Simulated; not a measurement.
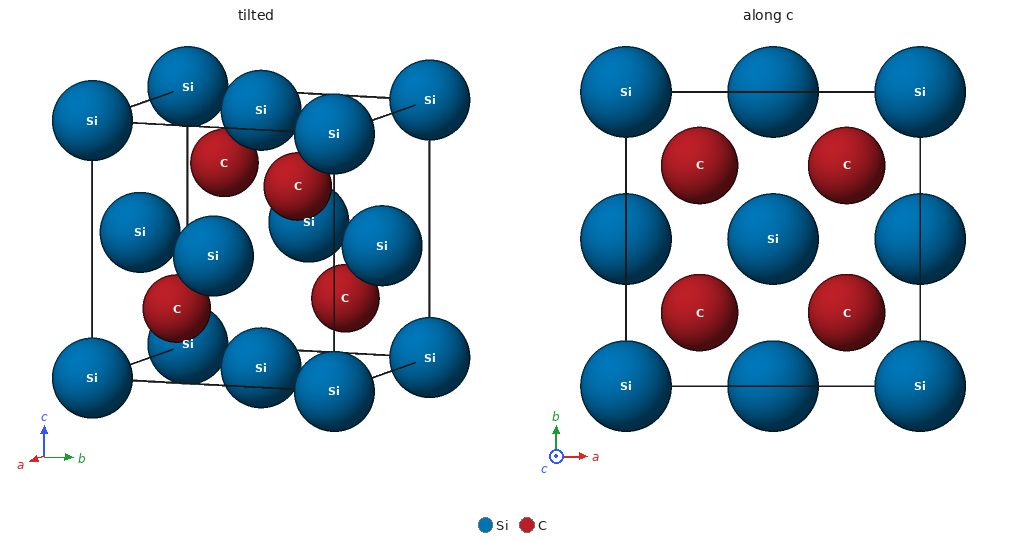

Spheres-only drawing of the structure, looking slightly off an axis and along the c axis. The conventional unit cell is drawn as a box. Cell: a = 4.38 Å, b = 4.38 Å, c = 4.38 Å, α = 90.00°, β = 90.00°, γ = 90.00°.

Its origin is a structure as deposited in the Crystallography Open Database. Earlier steps of the study may have refined or changed the cell and positions. The program was used for an electronic-structure calculation on it.

**Caption:**

The material is SiC. It belongs to space group F-43m (No. 216) and has a face-centred cubic lattice. This arrangement goes by the name zinc blende (sphalerite type). Counting shared atoms by their share gives 4 Si, 4 C, or 8 atoms. The coordination shell of Si holds four C in a tetrahedral arrangement at about 1.9 Å. C is surrounded by four Si in a tetrahedral arrangement at about 1.9 Å.

Method used: DFT PBE, scalar-relativistic, plane waves, PAW. It ran with a cutoff energy of 420 eV, k-points about 0.25 Å⁻¹ apart, Gaussian smearing of 0.02 eV, no spin polarisation.

**What is the band gap, if any?**

A semiconductor at this level, with a gap of 1.37 eV, indirect.

**What net charge does each kind of atom have (Bader)?**

Si +2.75 e; C -2.75 e.

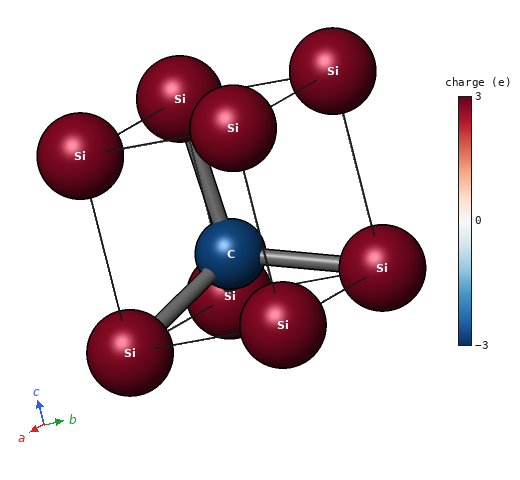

The atoms coloured by those charges. The run's cell of 2 atoms is drawn, so axes and origin can differ from the first picture.

**Can this geometry be taken as optimised?**

Yes. All forces vanish to within 0.01 eV/Å. The pressure is 0.0 GPa, close to zero.

Timing: a run of the PBE single point behind this (2 atoms in its input) needed 17 s (wall time) on one thread of Intel Xeon 6975P-C (Granite Rapids). The command was `dft run input.yaml --threads 1 --pin off --max-ram 2560MiB --backend cpu --events-out ev --progress --plain --runs-dir out`. The host was shared, and the program was a development build.
